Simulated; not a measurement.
A periodic structure is given below.

```cif
data_structure
_symmetry_space_group_name_H-M 'P 1'
_symmetry_Int_Tables_number 1
_cell_length_a 4.4001
_cell_length_b 4.4001
_cell_length_c 4.4001
_cell_angle_alpha 90.572
_cell_angle_beta 90.572
_cell_angle_gamma 90.572
_cell_volume 85.18
loop_
_atom_site_label
_atom_site_type_symbol
_atom_site_fract_x
_atom_site_fract_y
_atom_site_fract_z
_atom_site_occupancy
C1 C 0.50000 0.00000 0.00000 1
C2 C 0.00000 0.50000 0.00000 1
C3 C 0.00000 0.00000 0.50000 1
Nb1 Nb 0.00000 0.00000 0.00000 1
C4 C 0.50000 0.50000 0.50000 1
Nb2 Nb 0.50000 0.50000 0.00000 1
Nb3 Nb 0.50000 0.00000 0.50000 1
Nb4 Nb 0.00000 0.50000 0.50000 1
```

What crystal do these data define?

Answer. Its composition is NbC. Strictly the space group is R-3m (No. 166, within 0.01 Å). It is a distorted form of a face-centred cubic structure, space group Fm-3m (No. 225) within 0.25 Å: rock salt (NaCl type). Counting shared atoms by their share gives 4 Nb, 4 C, or 8 atoms. C is coordinated by six Nb in an octahedral arrangement at 2.20 Å. Around each Nb lie six C in an octahedral arrangement at 2.20 Å. Some metal-metal contacts may not be counted. The bonds build a three-dimensional framework.

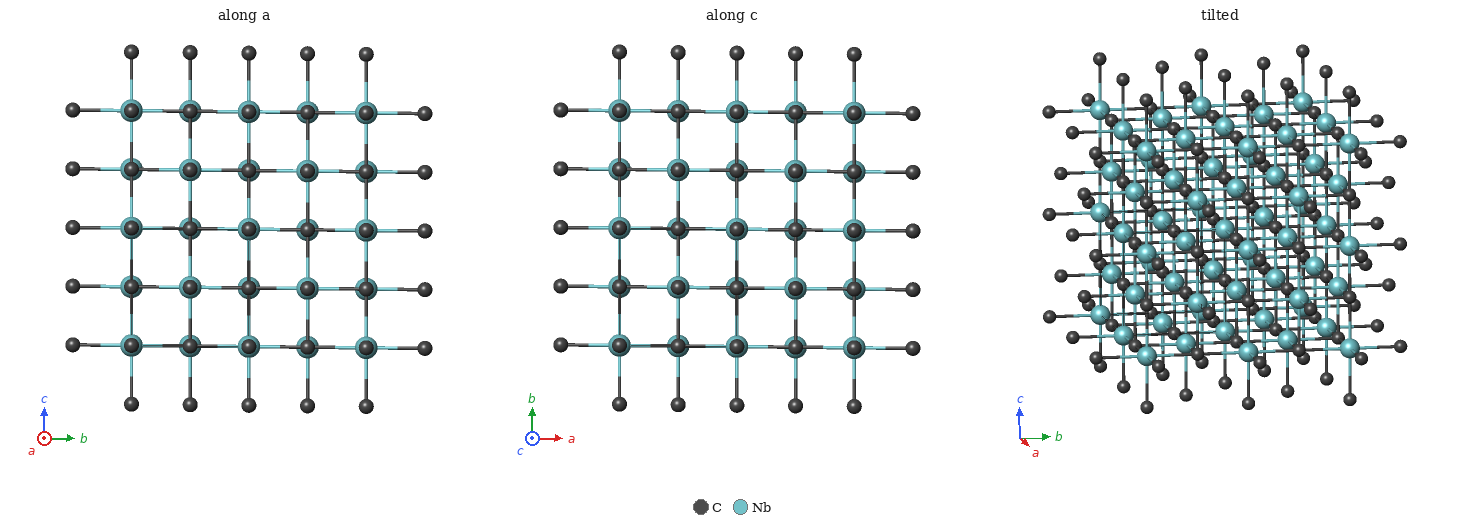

Ball-and-stick model, viewed along the a axis, along the c axis and slightly off an axis. One drawn cell (a repeat of the simulation cell) is drawn solid; the view covers 2×2×2 cells. Some atoms of the next cells are drawn as well.

Origin of the cell: a structure as deposited in the Crystallography Open Database. The cell was then strained or its atoms displaced on purpose. The program was used for an electronic-structure calculation on it.

At this level of theory the cell isn't at rest (compressed, at 20 GPa), so its distances can differ from those at equilibrium, the more so the softer the solid.

The run behind this (2 atoms in its input) took 8.7 s of wall time on one thread of Intel Xeon Platinum 8375C (Ice Lake), with a peak memory of 0.46 GiB. The command was `dft run input.yaml --threads 1 --pin off --max-ram 3072MiB --backend cpu --events-out ev --progress --plain --runs-dir out`. The host was shared with other jobs. The program was a development build.
